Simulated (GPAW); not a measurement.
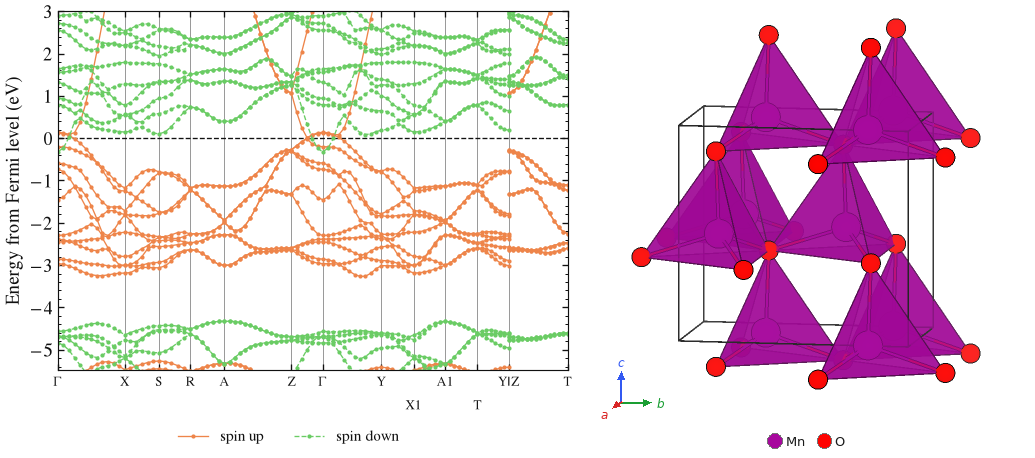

Band structure, beside the structure. Energies are counted from the Fermi level.

Input of the run:

```python
from ase import Atoms
from ase.dft.bandgap import bandgap
from ase.io import write
from ase.units import GPa
from gpaw import GPAW, PW

atoms = Atoms(['Mn', 'Mn', 'O', 'O'],
              cell=[[1.73397295, -2.9331454924, 0.0],
                    [1.73397295, 2.9331454924, 0.0],
                    [0.0, 0.0, 5.47315968]],
              scaled_positions=[[0.82504812, 0.17495188, 0.99765352],
                                [0.17495188, 0.82504812, 0.49765352],
                                [0.83766264, 0.16233736, 0.615916155],
                                [0.16233736, 0.83766264, 0.115916155]],
              pbc=True)
atoms.set_initial_magnetic_moments([4.0, 4.0, 0.0, 0.0])

calc = GPAW(mode=PW(800),
            xc='LDA',
            kpts={'size': (6, 6, 3), 'gamma': True},
            occupations={'name': 'fermi-dirac', 'width': 0.05},
            nbands=38,
            convergence={'density': 1e-05, 'energy': 1e-05},
            maxiter=150,
            txt='gpaw.txt')
atoms.calc = calc
energy = atoms.get_potential_energy()
forces = atoms.get_forces()
stress = atoms.get_stress()
calc.write('gs.gpw')
write('result.traj', atoms)
print(f'Energy: {energy:.6f} eV')
print('Forces (eV/A):')
print(forces.round(4))
print('Stress (GPa):', (stress / GPa).round(3))
print('Moments:', calc.get_magnetic_moments().round(3))
print('Fermi level:', round(calc.get_fermi_level(), 4), 'eV')
print(f'Gap: {bandgap(calc)[0]:.4f} eV, direct: {bandgap(calc, direct=True)[0]:.4f} eV')

path = atoms.cell.bandpath('GXSRAZGYX1A1TY,ZT', npoints=100, eps=1e-4)
bs_calc = calc.fixed_density(kpts=path, symmetry='off', nbands=54,
                             convergence={'bands': 'CBM+6.0', 'eigenstates': 1e-6}, txt='bands.txt')
bs = bs_calc.band_structure()
bs.write('bs.json')
print(f'Gap on the path: {bandgap(bs_calc)[0]:.4f} eV')
```

System: MnO, space group Cmc2_1 (No. 36), 4 atoms in the primitive cell.

Method: LDA, the program's PAW data sets (release 1.2.1) made for this functional, collinear spin, ferromagnetic start, no spin-orbit coupling, 6×6×3 k mesh, 800 eV cutoff, Fermi-Dirac smearing of 0.05 eV (GPAW 26.7.0).

> Does this material conduct, going by its bands?

A metal: bands cross the Fermi level along this path.

> Which levels at A lie nearest to the Fermi level?

At A the nearest levels lie 1.13 eV below and 0.40 eV above the Fermi level.

The run ends ferromagnetic, with 9.94 μB a cell. The k mesh is coarse (spacing up to 0.38 Å⁻¹), so the values aren't converged. Semilocal functionals often make such compounds metallic where correlation or magnetic order opens a gap, which also shifts bond lengths. The magnetic state is the one that this start led to; another may lie lower. The cell is at −9 GPa in this functional. The cell comes from a database of computed structures, and whether it is the stable form of this composition wasn't checked. Bands are joined in order of energy, so crossings between the computed points show as kinks or gaps. In reduced coordinates of the cell that was run, X is (0.337, 0.337, 0), S is (0, 0.5, 0), R is (0, 0.5, 0.5), A is (0.337, 0.337, 0.5), Z is (0, 0, 0.5), Y is (−0.5, 0.5, 0), X1 is (−0.337, 0.663, 0), A1 is (−0.337, 0.663, 0.5) and T is (−0.5, 0.5, 0.5).

Cost: the LDA band structure behind this (4 atoms in its input) took 8.2 min of wall time on one thread of Arm Neoverse V1. The host was shared, so the time is rough.
